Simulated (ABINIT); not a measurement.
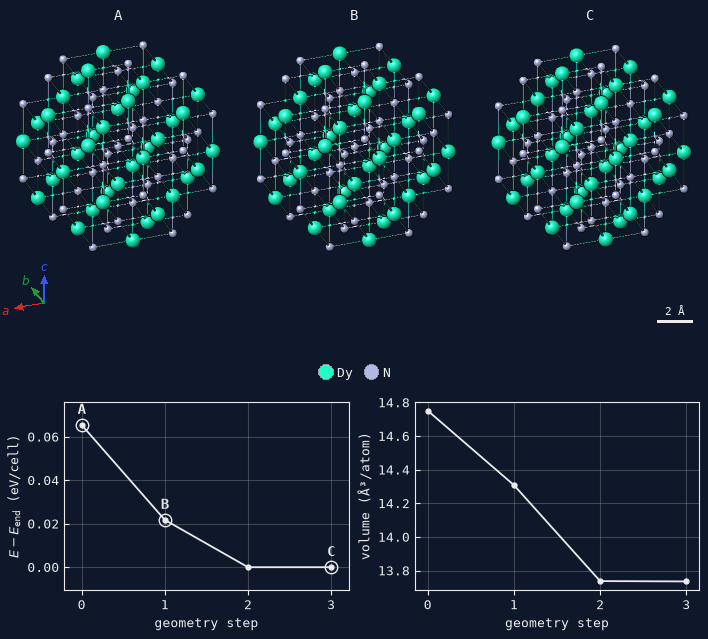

Frames of a relaxation of a crystal of DyN (set up in Fm-3m), marked on the history of the run. A ball-and-stick model of the conventional cell (4 times the calculation's cell), seen from a free direction. Lengths and directions refer to the drawn axes.

The run lets cell and atoms move.

Level of theory: Kohn-Sham DFT of a periodic cell, LDA, JTH PAW LDA v2.0 in ABINIT.

The input:
```
pp_dirpath "./"
pseudos "Dy.LDA_PW-JTH.xml, N.LDA_PW-JTH.xml"

acell 3*1.0
rprim
     0.0000000000     4.6345533206     4.6345533206
     4.6345533206     0.0000000000     4.6345533206
     4.6345533206     4.6345533206     0.0000000000
ntypat 2
znucl 66 7
natom 2
typat 1 2
chkprim 0
chksymtnons 0
tolsym 1.0e-6
xred
            0.0            0.0            0.0
            1/2            1/2            1/2

ecut 707.496042 eV
pawecutdg 48.0
ecutsm 0.5

kptopt 1
ngkpt 7 7 7
nshiftk 1
shiftk 0.0 0.0 0.0

ixc 7

nband 21
occopt 3
tsmear 0.00183747

nsppol 2
spinat
     0.0000000000     0.0000000000     5.0000000000
     0.0000000000     0.0000000000     0.0000000000

nstep 80
tolvrs 1.0e-10

iomode 3
prteig 0
prtebands 0
prtwf 0
prtden 0

ionmov 2
optcell 2
ntime 50
tolmxf 2.0e-5
dilatmx 1.08
```

Run as
```bash
abinit run.abi > log 2>&1
```

Question: Describe the path.

Answer: No atom moves by more than 0.005 Å relative to the cell. The drawn cell changes as follows: a = b = c 4.905 → 4.790 Å (−2.4 %); the volume changes by −6.9 %. Near-neighbour distances that change, for instance: Dy–Dy 3.468 → 3.387 Å, Dy–N 2.453 → 2.395 Å. The space group stays Fm-3m (No. 225). The energy falls by 65.5 meV per cell of the calculation in 3 geometry steps. All forces vanish by symmetry, so only the cell relaxes. Pressure: −9.91 GPa at the start and 0.01 GPa at the end. The run took 11 min on 1 thread of Arm Neoverse V1, with other jobs on the host, peak memory 0.21 GiB. From step 0 to 1: volume −3.0 %, energy −43.7 meV per cell of the calculation. From step 1 to 3: volume −4.0 %, energy −21.8 meV per cell of the calculation.
